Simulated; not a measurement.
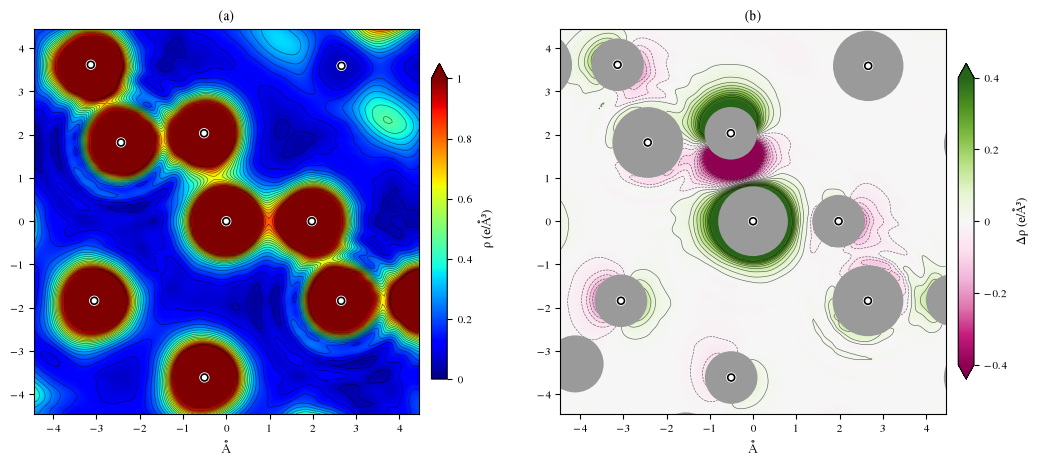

A point defect in Al3GaN4, in a 64-site supercell (relaxed): (a) valence pseudo-density and (b) its difference from the perfect crystal, on a plane through the defect site (centre) and two of its neighbours; periodic copies of the defect may show near the edges. Circles mark nuclei; grey discs cover the cores in (b).

Host space group Pm; k mesh 2×2×1, Gaussian smearing of 0.05 eV; spin-polarised. The host cell comes from a database of computed structures, not from a measurement. Periodic copies of the defect are only 8.0 Å apart, so its states may overlap. The defect started at one place with small seeded moments; other sites and spin states weren't tried.

Theory: DFT PBE, scalar-relativistic, plane waves, PAW.

### Which defect is it: an aluminium vacancy, interstitial H or As on an aluminium site?

As on an aluminium site: the site holds an atom whose density differs from that of its host twins. Counted by group (filled d shells left out), the cell holds 2 valence electrons more than the perfect one, and no moment.

Run times: 110 s (neutral defect) and 6 s (perfect supercell), on 8 threads of Arm Neoverse V2, with other jobs on the host.
